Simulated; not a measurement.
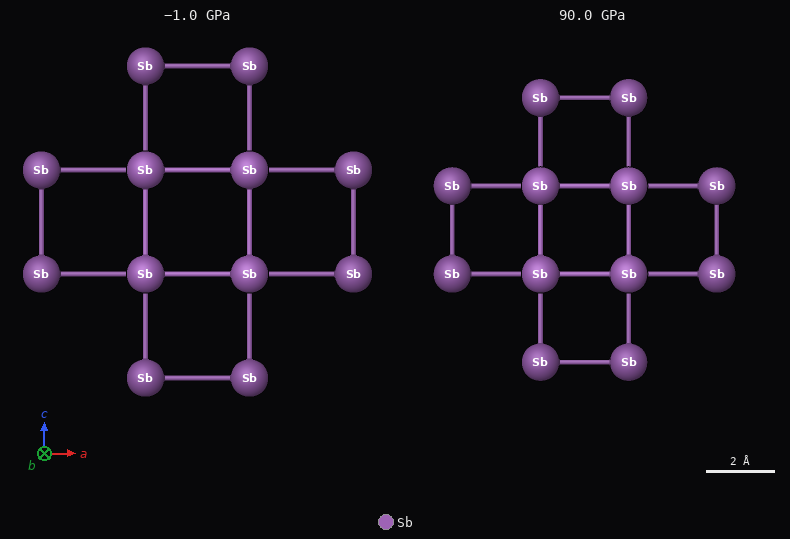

A crystal of Sb (set up in Pm-3m), relaxed (cell and atoms) at several target pressures. The picture shows the first and the last member. The picture is a ball-and-stick view of the cell of the calculation, seen along the b axis.

Computed with an electronic-structure code: DFT PBEsol, scalar-relativistic, plane waves, PAW. (plane-wave cutoff 420 eV; k-point mesh 14 × 14 × 14 at −1.0 to 25.0, 16 × 16 × 16 at 50.0 and 90.0 GPa; occupations gaussian; smearing width 0.1 eV; no spin polarisation; cell and atoms relaxed; force threshold 0.008 eV/Å)

```json
{"pressure (GPa)": "−1.0", "volume (Å³/atom)": "29.189", "a (Å)": "3.079"}
{"pressure (GPa)": "0.0", "volume (Å³/atom)": "28.702", "a (Å)": "3.062"}
{"pressure (GPa)": "1.0", "volume (Å³/atom)": "?", "a (Å)": "?"}
{"pressure (GPa)": "4.0", "volume (Å³/atom)": "27.080", "a (Å)": "3.003"}
{"pressure (GPa)": "12.0", "volume (Å³/atom)": "24.906", "a (Å)": "2.920"}
{"pressure (GPa)": "25.0", "volume (Å³/atom)": "22.713", "a (Å)": "2.832"}
{"pressure (GPa)": "50.0", "volume (Å³/atom)": "20.135", "a (Å)": "2.721"}
{"pressure (GPa)": "90.0", "volume (Å³/atom)": "17.774", "a (Å)": "2.610"}
```

**Fill in the missing row.**

Murnaghan's form V = V₀(1 + B′P/B₀)^(−1/B′), with V₀ = 28.702 Å³ from the row at zero pressure, fits the other rows with B₀ = 64.0 GPa and B′ = 3.94 (largest miss 0.062 Å³). At 1.0 GPa it gives 28.702 × (1 + 3.94 × 1.0/64.0)^(−1/3.94) = 28.270 Å³ per atom. The calculation gives 28.243 Å³/atom (a = 3.045 Å). The estimate is 0.027 Å³/atom too high. From the first member to the last: Sb–Sb 3.079 → 2.610 Å.

The whole series:

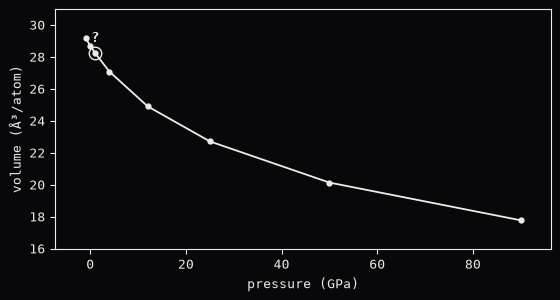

Whether another phase lies lower wasn't checked.

Cost: 8 of the runs behind this took 3.8 to 11 s of wall time each (median 8.1 s), on one thread of Arm Neoverse V2 or Intel Xeon 6975P-C (Granite Rapids). For example: PBEsol cell relaxation, 3.8 s. Launch command of the longest: `dft run input.yaml --threads 1 --pin off --max-ram 2560MiB --backend cpu --events-out ev --progress --plain --runs-dir out`. The hosts were shared, and the program was a development build.
